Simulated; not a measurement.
# Calculations on SrHI and related structures

### Relaxation

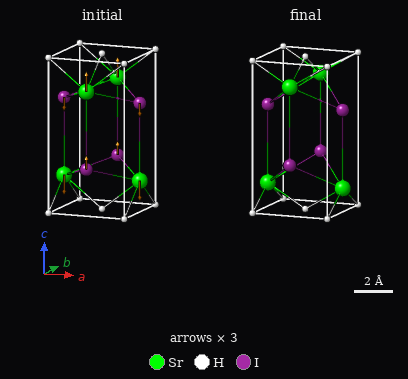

The structure of crystalline SrHI (set up in P4/nmm) (coarse preliminary run) before (left) and after (right) a relaxation, at one scale. The orange arrows give the displacements (the part carried along by the change of the cell is left out), 3 times their true length.

A ball-and-stick model of the cell of the calculation, seen slightly off an axis.

Theory: DFT PBE+D3(BJ), scalar-relativistic, plane waves, PAW. Set-up: plane-wave cutoff 420 eV; k-point mesh 4 × 4 × 4; occupations gaussian; smearing width 0.1 eV; no spin polarisation; cell and atoms relaxed; force threshold 0.05 eV/Å; at most 80 steps.

> Summarise the run.

The energy falls by 188 meV per atom in 2 accepted moves (3 points after the start). Largest force component: 1.8 eV/Å at the start, 0.01 eV/Å at the end. Pressure: −0.15 GPa at the start and −0.44 GPa at the end. At 1 point the geometry stayed and the basis and grid were re-selected for the new cell (energy shift of 0.2 meV per atom at most each time). The largest moves relative to the cell, 0.38 Å, are those of Sr atoms. By element the largest moves are Sr 0.38 Å, I 0.27 Å. H stays in place. The volume changes by −4.5 %, with a = b 4.371 → 4.313 Å (−1.3 %), c 8.450 → 8.286 Å (−1.9 %). Among the contacts that change: H–Sr 2.763 → 2.506 Å, I–Sr 4.225 → 4.029 Å, I–Sr 3.204 → 3.388 Å, I–Sr 4.225 → 4.257 Å. Bond angles that change, for instance: Sr–I–Sr 149.4° → 128.4°, Sr–H–Sr 104.6° → 118.8°, Sr–I–Sr 86.0° → 79.1°. The space group stays P4/nmm (No. 129).

### Relaxation

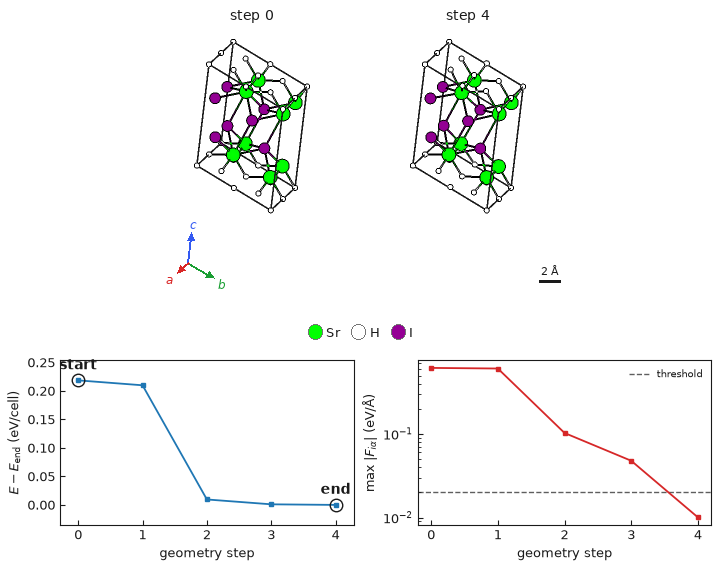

First and last geometry of a relaxation of a defect cell of composition Sr8H8I7 (cell charge +1), with the history of the run. The picture is a ball-and-stick view of the cell of the calculation, seen slightly off an axis.

Case: I vacancy, atoms relaxed.

Method: DFT PBE+D3(BJ), scalar-relativistic, plane waves, PAW. Settings: plane-wave cutoff 420 eV; k-point mesh 4 × 4 × 4; occupations gaussian; smearing width 0.05 eV; no spin polarisation; atoms relaxed in a fixed cell; force threshold 0.02 eV/Å; at most 50 steps.

**Read the history and describe the run.**

It converged. A Sr atom moves most: 0.14 Å along [−1 −1 −2]. By element the largest moves are Sr 0.14 Å, H 0.12 Å, I 0.06 Å. The cell doesn't change. Near-neighbour distances that change, for instance: I–Sr 4.154 → 3.973 Å, H–Sr 2.499 → 2.619 Å, H–Sr 2.499 → 2.455 Å, I–Sr 4.020 → 4.063 Å. Among the angles between lasting bonds that change: Sr–H–Sr 118.5° → 112.9°, Sr–H–Sr 118.5° → 122.9°, Sr–H–Sr 105.1° → 101.3°. Over 4 geometry steps the energy falls by 0.219 eV per cell of the calculation. The largest force component goes from 0.62 to 0.01 eV/Å.

| step | E − E(0), meV/atom | largest force component, eV/Å |
| --- | --- | --- |
| 0 | 0.00 | 0.6169 |
| 1 | -0.38 | 0.6067 |
| 2 | -9.09 | 0.1028 |
| 3 | -9.46 | 0.0478 |
| 4 | -9.50 | 0.0100 |

Limits of the set-up: the cell is charged, on a uniform background, and energies carry no finite-size correction.

### Path

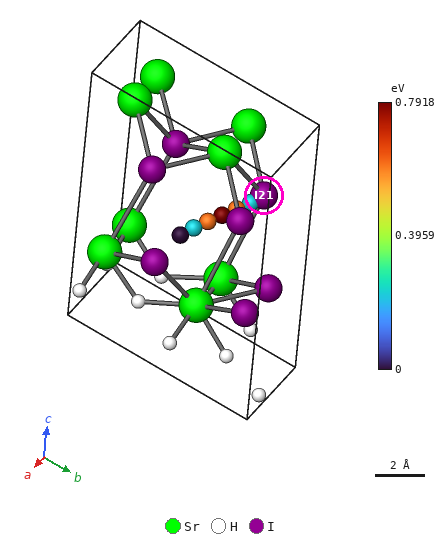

A nudged-elastic-band calculation for a defect cell of composition Sr₈H₈I₇ (cell charge +1) with an I vacancy (23 atoms in the cell). Images are numbered from 0 (start) to 6 (end). The start is drawn whole; smaller spheres mark the moving atoms (I) in the later images, joined by lines and coloured by the energy of the image relative to the start. The picture is a ball-and-stick view of the simulation cell (origin moved), seen slightly off an axis. The moving atom is ringed, with any periodic copies. Bonds to atoms that aren't drawn are left out.

The calculation used DFT PBE+D3(BJ), scalar-relativistic, plane waves, PAW. Run with plane-wave cutoff 420 eV; k-point mesh 4 × 4 × 4; Gaussian smearing 0.05 eV; 5 movable images; climbing image; force threshold 0.05 eV/Å; iteration limit 60.

Q: What moves, how far, and at what cost in energy?

A: It is a vacancy jump: a nearby atom moves into the empty site and leaves its own site empty. An I atom travels furthest, 3.93 Å from end to end, roughly along [1 −3 −2], on a straight line. At the highest image its nearest neighbour (Sr) is 3.23 Å away, against 3.35 Å at the start, and the surrounding atoms stand up to 0.17 Å off the mean of their end positions. The two ends have the same energy, and the highest point, image 3, lies 0.79 eV above the start. The band is converged.

Limits of the set-up: the cell is charged, on a uniform background, and energies carry no finite-size correction.

Cost: 15 min on 4 threads of Intel(R) Xeon(R) Platinum 8488C (Sapphire Rapids) (shared host), peak memory 7.8 GiB.
